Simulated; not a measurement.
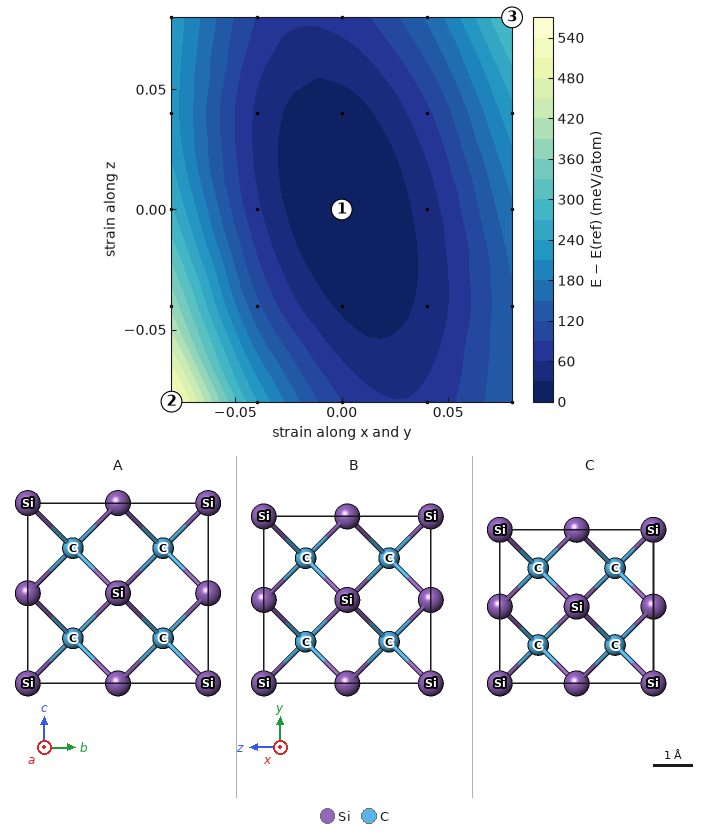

A scan of a crystal of SiC (F-43m): the cell is strained equally along x and y and separately along z, with the atoms kept at their fractional coordinates. x, y and z are the Cartesian axes of the input. The map is interpolated between the computed points (dots). The frames are shuffled; each belongs to one numbered point. A ball-and-stick model of the conventional cell (4 times the calculation's cell), seen along the a axis. Lengths and directions refer to the drawn axes.

Level of theory: DFT PBEsol, scalar-relativistic, plane waves, PAW. Set-up: plane-wave cutoff 420 eV; k-point mesh 12 × 12 × 12; occupations gaussian; smearing width 0.05 eV; no spin polarisation. Energies (free energies at the smearing named) are counted from the cell as listed in its source, which wasn't relaxed.

Q: Which frame belongs to which numbered point?

A: Point 1 is frame B, at (0.000, 0.000) and 0 meV/atom; 2 is frame C, at (−0.080, −0.080) and 548 meV/atom; 3 is frame A, at (0.080, 0.080) and 312 meV/atom. In pairs of (strain along x and y; strain along z): the lowest computed point lies at (0.000, 0.000) (0 meV/atom), the highest at (−0.080, −0.080) (548 meV/atom). The valley is tilted: raising the in-plane strain is made harder by raising the strain along z. Over the ranges scanned the energy rises more along the first axis, the in-plane strain. The pressure runs from −31.8 GPa at (0.080, 0.080) to 92.2 GPa at (−0.080, −0.080). The band gap on the mesh, 1.24 eV in the reference, closes at 1 of the 25 computed points.

Run times: 25 of the runs behind this (PBEsol single point; inputs of 2 atoms) took 1.4 to 4.8 s of wall time each (median 3.5 s), on one thread (processor not recorded). Launch command: `dft run input.yaml --threads 1 --pin off --max-ram 1228MiB --backend cpu --events-out ev --progress --plain --runs-dir out`. The program was a development build.
